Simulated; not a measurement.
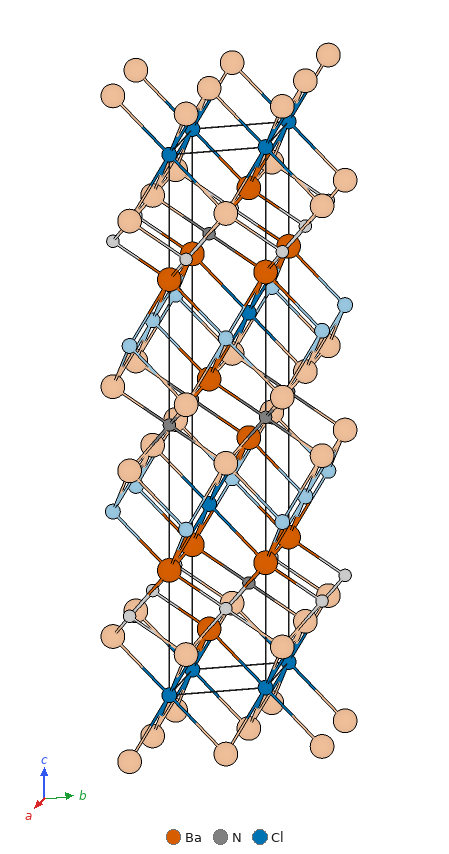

The structure above is drawn in ball-and-stick style and viewed slightly off an axis. The conventional unit cell is outlined; an atom on or near a face, edge or corner is repeated at each equivalent position. Bonded atoms from the next cells complete the picture, in fainter colours.

Ba₂NCl, space group R-3m (No. 166), a = 4.103 Å, b = 4.103 Å, c = 22.870 Å, α = 90.00°, β = 90.00°, γ = 120.00°. The structure was taken from a structure listed in the Materials Project. Earlier steps of the study may have refined or changed the cell and positions. A calculation with the program used it as input.

This one geometry was computed with an electronic-structure code (DFT, plane waves, PAW) at four levels of theory: r2SCAN, LDA, PBE and PBE with spin-orbit coupling. It was relaxed beforehand with r2SCAN.

Which level gives the highest pressure at this volume, and what does that say about its equilibrium volume?

Answer. Highest: PBE (0.6 GPa) and PBE with spin-orbit coupling (0.6 GPa), which points to the largest equilibrium volume. Lowest, with the smallest volume: LDA (-3.3 GPa). Levels within 0.5 GPa of each other can't be told apart.

How does the band gap change with the level of theory?

Answer. LDA: a gap of 0.95 eV, direct; PBE with spin-orbit coupling: a gap of 1.05 eV, direct; PBE: a gap of 1.07 eV, direct; r2SCAN: a gap of 1.26 eV, direct.

Collect the results in a table.

Answer.
| level | cutoff (eV) | k-mesh of the run's cell | gap (eV) | pressure (GPa) |
| --- | --- | --- | --- | --- |
| r2SCAN | 500 | 8×8×8 | 1.26 | 0.0 |
| LDA | 420 | 8×8×8 | 0.95 | -3.3 |
| PBE | 420 | 8×8×8 | 1.07 | 0.6 |
| PBE with spin-orbit coupling | 420 | 8×8×8 | 1.05 | 0.6 |

Gaps are taken on the k-mesh or band path of each run.

Run times: 4 timed runs behind this (inputs of 4 atoms) needed 4.5 to 38 s of wall time each, on 2 threads of Arm Neoverse V2. For example: LDA single point, 4.5 s; PBE band structure, 5.6 s; r2SCAN single point, 12 s. Launch command: `dft run input.yaml --threads 2 --pin off --max-ram 2211MiB --backend cpu --events-out ev --progress --plain --runs-dir out`. The times give a sense of scale, and aren't a controlled comparison. The hosts were shared, so the times are rough. The program was a development build.
